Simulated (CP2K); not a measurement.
## A series of single points on HgS

System: HgS (Fm-3m, 2 atoms in the cell).
Method: Kohn-Sham DFT of a periodic cell, PBE, GTH-PBE with UZH-TZVP basis, no spin polarisation (CP2K 2026.2).

The 6 runs differ only in the geometry, by an even scaling of the cell at fixed fractional positions. The structure derives from a Materials Project entry.

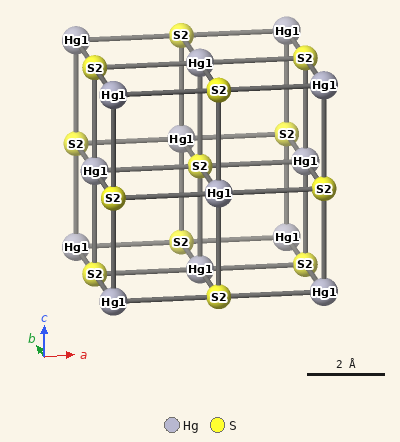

Figure 1. The structure of run 4 (ball-and-stick view of the cell 4 times as large as that of the calculation, set on its symmetry axes, seen slightly off an axis; atoms are numbered from 1 in the order of the input).

## Input of run 4
```
&GLOBAL
  PROJECT hgs_eos
  RUN_TYPE ENERGY_FORCE
  PRINT_LEVEL LOW
&END GLOBAL
&FORCE_EVAL
  METHOD QS
  STRESS_TENSOR ANALYTICAL
  &DFT
    BASIS_SET_FILE_NAME BASIS_MOLOPT_UZH
    POTENTIAL_FILE_NAME POTENTIAL_UZH
    WFN_RESTART_FILE_NAME previous-RESTART.kp
    &MGRID
      CUTOFF 450
      REL_CUTOFF 60
      NGRIDS 4
    &END MGRID
    &QS
      METHOD GPW
      EPS_DEFAULT 1.0E-10
    &END QS
    &KPOINTS
      SCHEME MONKHORST-PACK 8 8 8
      GAMMA_CENTERED T
      SYMMETRY T
      SYMMETRY_BACKEND SPGLIB
    &END KPOINTS
    &SCF
      SCF_GUESS RESTART
      EPS_SCF 1.0E-6
      MAX_SCF 100
      ADDED_MOS 10
      CHOLESKY OFF
      EPS_EIGVAL 1.0E-7
      &DIAGONALIZATION ON
        ALGORITHM STANDARD
      &END DIAGONALIZATION
      &MIXING ON
        METHOD BROYDEN_MIXING
        ALPHA 0.4
        BETA 1.5
        NBUFFER 8
      &END MIXING
      &SMEAR ON
        METHOD FERMI_DIRAC
        ELECTRONIC_TEMPERATURE [K] 580.226
      &END SMEAR
    &END SCF
    &XC
      &XC_FUNCTIONAL PBE
      &END XC_FUNCTIONAL
    &END XC
    &PRINT
      &KPOINTS ON
      &END KPOINTS
      &MULLIKEN ON
      &END MULLIKEN
      &MO ON
        ENERGIES T
        OCCUPATION_NUMBERS T
        &EACH
          QS_SCF 0
        &END EACH
        ADD_LAST NUMERIC
      &END MO
    &END PRINT
  &END DFT
  &SUBSYS
    &CELL
      A 3.9728758100 0.0000000000 0.0000000000
      B 1.9864379050 3.4406113775 0.0000000000
      C 1.9864379050 1.1468704591 3.2438395153
      PERIODIC XYZ
    &END CELL
    &COORD
      Hg  0.0000000000 0.0000000000 0.0000000000
      S   3.9728758100 2.2937409183 1.6219197576
    &END COORD
    &KIND Hg
      BASIS_SET TZVP-MOLOPT-PBE-GTH-q12
      POTENTIAL GTH-PBE-q12
    &END KIND
    &KIND S
      BASIS_SET TZVP-MOLOPT-PBE-GTH-q6
      POTENTIAL GTH-PBE-q6
    &END KIND
    &PRINT
      &ATOMIC_COORDINATES ON
      &END ATOMIC_COORDINATES
      &CELL ON
      &END CELL
    &END PRINT
  &END SUBSYS
  &PRINT
    &FORCES ON
    &END FORCES
    &STRESS_TENSOR ON
    &END STRESS_TENSOR
  &END PRINT
&END FORCE_EVAL
```

Command:
```bash
OMP_NUM_THREADS=1 cp2k.psmp -i hgs_eos.inp -o hgs_eos.out
```

Lattice vectors (Å) and fractional positions of run 4:
```
   3.972876    0.000000    0.000000
   1.986438    3.440611    0.000000
   1.986438    1.146870    3.243840
Hg  0.000000  0.000000  0.000000
S   0.500000  0.500000  0.500000
```

Run 5 differs from it as follows:
```diff
-      A 3.9728758100 0.0000000000 0.0000000000
-      B 1.9864379050 3.4406113775 0.0000000000
-      C 1.9864379050 1.1468704591 3.2438395153
+      A 3.9986744277 0.0000000000 0.0000000000
+      B 1.9993372139 3.4629536359 0.0000000000
+      C 1.9993372139 1.1543178786 3.2649039985
-      S   3.9728758100 2.2937409183 1.6219197576
+      S   3.9986744278 2.3086357572 1.6324519992
```

## Results, with one run withheld

| run | volume per atom (Å³) | free energy per atom, from the lowest run given (meV) | pressure (GPa) |
| --- | --- | --- | --- |
| 1 | 20.431 | 16.69 | 4.85 |
| 2 | 20.866 | 6.06 | 3.02 |
| 3 | 21.301 | 0.08 | 1.41 |
| 4 | 22.170 | 0.00 | −1.27 |
| 5 | 22.605 | ? | ? |
| 6 | 23.040 | 12.81 | −3.36 |

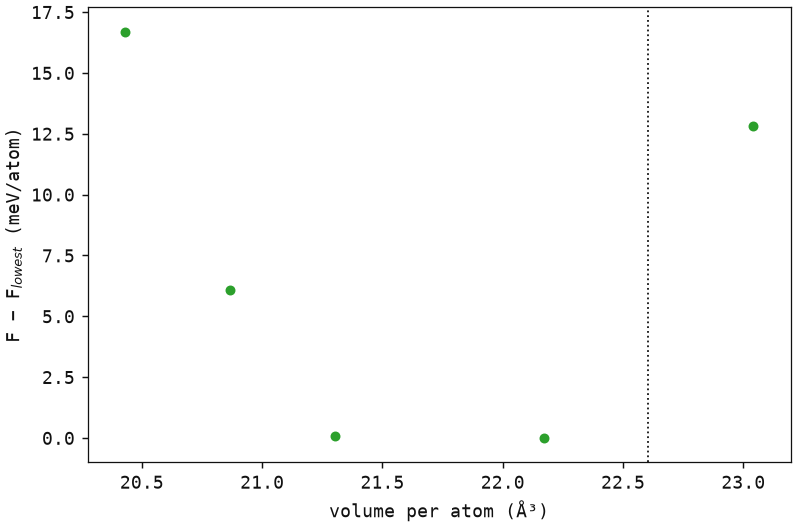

Figure 2. Free energy per atom of the runs given; the dotted line marks run 5.

What should run 5 give?

A cubic polynomial in V^(−2/3) (the Birch–Murnaghan form), fitted to the 5 runs given, misses them by under 0.01 meV per atom. With x = V^(−2/3) − 0.12922 Å⁻², it reads F = −1.3681 + 1006.4 x + 6.2627e+05 x² + 2.8682e+06 x³ (meV per atom). At run 5 it gives 4.99 meV per atom, and the run itself gives 4.99. The slope of the fit gives a pressure −dF/dV of −2.38 GPa there, and the run prints −2.38 GPa. The fit has its minimum at 21.732 Å³ per atom, where V d²F/dV² gives 66.9 GPa: the bulk modulus at this level, since symmetry fixes the shape and the positions.

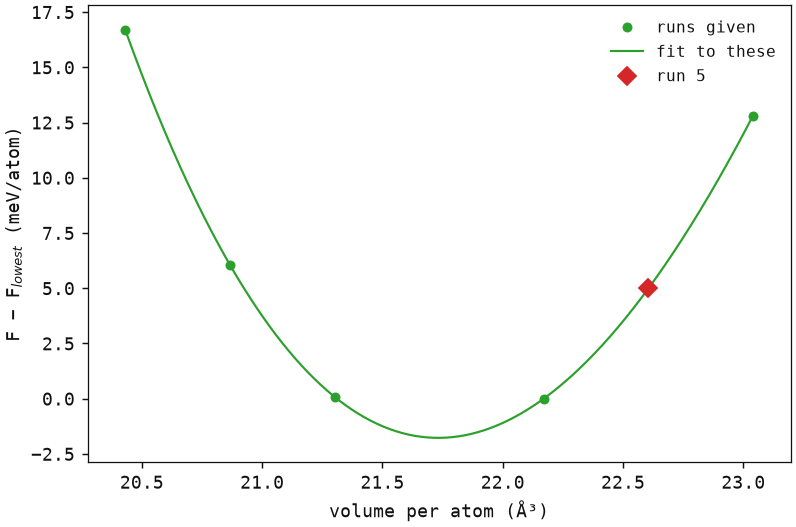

Figure 3. The fit and the withheld run.

## Some lines of the output (run 5)
```
[...]
 CELL| Volume [angstrom^3]:                                            45.209857
 CELL_REF| Volume [angstrom^3]:                                        45.209857
                        Smear method:                                FERMI_DIRAC
  Step     Update method      Time    Convergence         Total energy    Change
  Fermi energy:                                                 0.19190033773128
  Total energy:                                               -51.31822920911388
  Total energy (extrapolated to T->0):                        -51.31805978336079
 MO| E(Fermi):            0.191900 a.u.          5.221874 eV
 MO| Band gap:            0.058304 a.u.          1.586531 eV
 MO| Band gap:            0.058984 a.u.          1.605044 eV
 MO| Band gap:            0.131338 a.u.          3.573890 eV
```

Notes: Spin–orbit coupling is left out, which matters for Hg.

Timing: 6 timed runs behind this (PBE single point; inputs of 2 atoms) took 32 to 43 s of wall time each (median 39 s), on one thread of Arm Neoverse V1. The hosts were shared with other jobs, which can slow a run.
